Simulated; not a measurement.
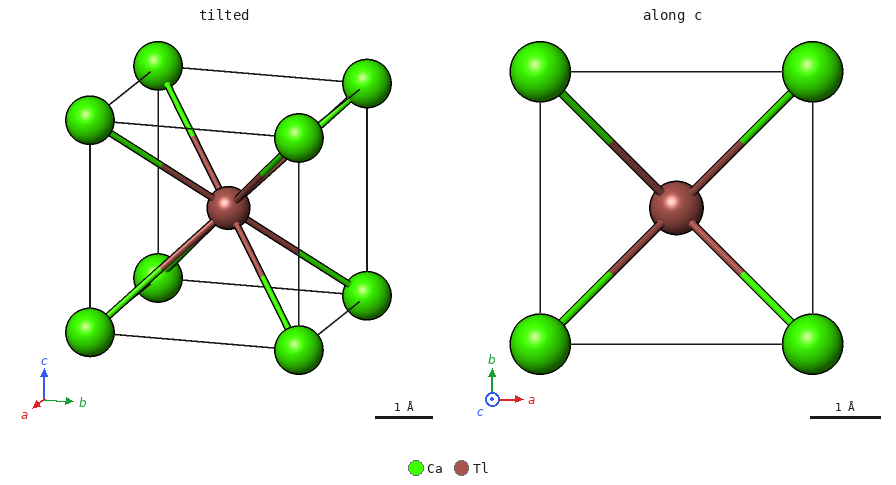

Ball-and-stick representation of a periodic structure, projected slightly off an axis and along the c axis. The conventional unit cell is drawn as a box.

CaTl, caesium chloride (CsCl, B2) type, space group Pm-3m (No. 221), a = 3.900 Å, b = 3.900 Å, c = 3.900 Å, α = 90.00°, β = 90.00°, γ = 90.00°. The structure comes from a structure as deposited in the Crystallography Open Database. Earlier steps of the study may have refined or changed the cell and positions. It went into a calculation with the program.

This one geometry was computed with an electronic-structure code (DFT, plane waves, PAW) at four levels of theory: PBE with spin-orbit coupling, PBE, LDA and r2SCAN.

Which level gives the highest pressure at this volume, and what does that say about its equilibrium volume?

Answer. Highest: PBE with spin-orbit coupling (-0.4 GPa) and PBE (0.0 GPa), which points to the largest equilibrium volume. Lowest, with the smallest volume: LDA (-3.7 GPa). Levels within 0.5 GPa of each other can't be told apart.

How does the band gap change with the level of theory?

Answer. All levels give a metal.

Collect the results in a table.

Answer.
| level | cutoff (eV) | k-mesh of the run's cell | gap (eV) | pressure (GPa) |
| --- | --- | --- | --- | --- |
| PBE with spin-orbit coupling | 420 | 12×12×12 | metal | -0.4 |
| PBE | 420 | 12×12×12 | metal | 0.0 |
| LDA | 420 | 12×12×12 | metal | -3.7 |
| r2SCAN | 500 | 12×12×12 | metal | -1.2 |

Gaps are taken on the k-mesh, the band path or extra points of each run.

Wall times with 2 atoms in the input: PBE single point, 17 s; LDA single point, 44 s; r2SCAN single point, 74 s; PBE single point with spin-orbit coupling, 97 s. They ran on one thread of Arm Neoverse V2 or Intel Xeon at 2.5 GHz (Skylake/Cascade Lake). Launch command: `dft run input.yaml --threads 1 --pin off --max-ram 2560MiB --backend cpu --events-out ev --progress --plain --runs-dir out`. Each time covers all that its run computed. The hosts were shared with other jobs. The program was a development build.
